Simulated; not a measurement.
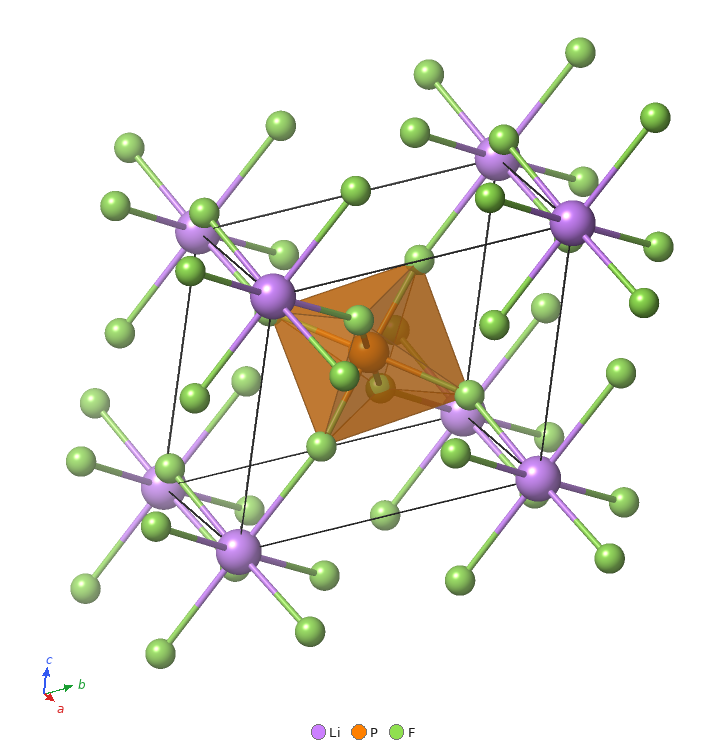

Structure drawing (polyhedral), viewed slightly off an axis. The unit cell is drawn as a box. A few atoms beyond the faces are included.

LiPF₆, a = 4.85 Å, b = 5.05 Å, c = 5.07 Å, α = 62.31°, β = 63.95°, γ = 61.96°.

Run with DFT PBE, scalar-relativistic, plane waves, PAW and these settings: cutoff 420 eV, k-points about 0.26 Å⁻¹ apart, Gaussian smearing of 0.02 eV, no spin polarisation.

What is the band gap, if any?

An insulator at this level, with a gap of 6.56 eV on the k-mesh (the true edges may lie between mesh points, so the gap can be somewhat smaller).

What is the pressure at this volume?

The computed pressure is -6.6 GPa (stretched: it would shrink). The stress isn't hydrostatic: its largest component is 9.7 GPa in size.

Its origin is a structure listed in the Materials Project. The cell was then strained or its atoms displaced on purpose. It went into a calculation with the program.

At this level of theory the cell isn't at rest (stretched, at -7 GPa and force components up to 1.7 eV/Å), so its distances can differ from those at equilibrium, the more so the softer the solid.

The PBE single point behind this (8 atoms in its input) took 46 s of wall time on one thread of Intel Xeon at 2.7 GHz, with a peak memory of 0.52 GiB. The command was `dft run input.yaml --threads 1 --pin off --max-ram 2560MiB --backend cpu --events-out ev --progress --plain --runs-dir out`. The host was shared, so the time is rough. The program was a development build.
